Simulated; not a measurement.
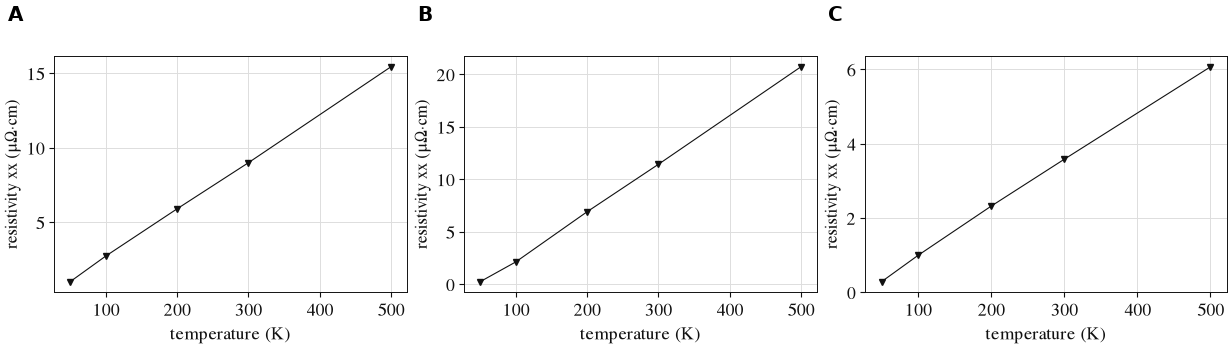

Each panel shows the resistivity xx against temperature for one of these solids: Na, Im-3m (No. 229), 36.3 Å³/atom; NbH₂, Fm-3m (No. 225), 7.7 Å³/atom; YbAg, Pm-3m (No. 221), 22.8 Å³/atom.

Computed with an electronic-structure code: plane-wave density functional theory, PAW datasets, Methfessel-Paxton smearing 0.2 eV: resistivity and Hall coefficient from the Boltzmann equation with scattering by harmonic phonons alone, displaced supercell. Level: PBEsol, no spin polarisation.

> Which panel belongs to which solid?

A is YbAg (resistivity xx from 1.0 μΩ·cm to 15.4 μΩ·cm); B is NbH₂ (resistivity xx from 0.2 μΩ·cm to 20.7 μΩ·cm); C is Na (resistivity xx from 0.285 μΩ·cm to 6.070 μΩ·cm).

For Na, limits of the calculation: not converged in the fine mesh; small supercell, couplings not converged in it.

For NbH₂, limits of the calculation: not converged in the fine mesh; small supercell, couplings not converged in it.

For YbAg, limits of the calculation: 4f levels without a Hubbard U lie too near the Fermi level; no spin-orbit coupling, which matters for these elements; not converged in the fine mesh; small supercell, couplings not converged in it.

Timing: 3 timed runs behind this (PBEsol phonon) took 40 s to 4.7 min of wall time each, on 8 threads of Arm Neoverse V2. Launch command: `dft run input.yaml --threads 8 --pin off --max-ram 15360MiB --backend cpu --events-out ev --progress --plain --runs-dir out`. The hosts were shared, so the times are rough. The program was a development build.
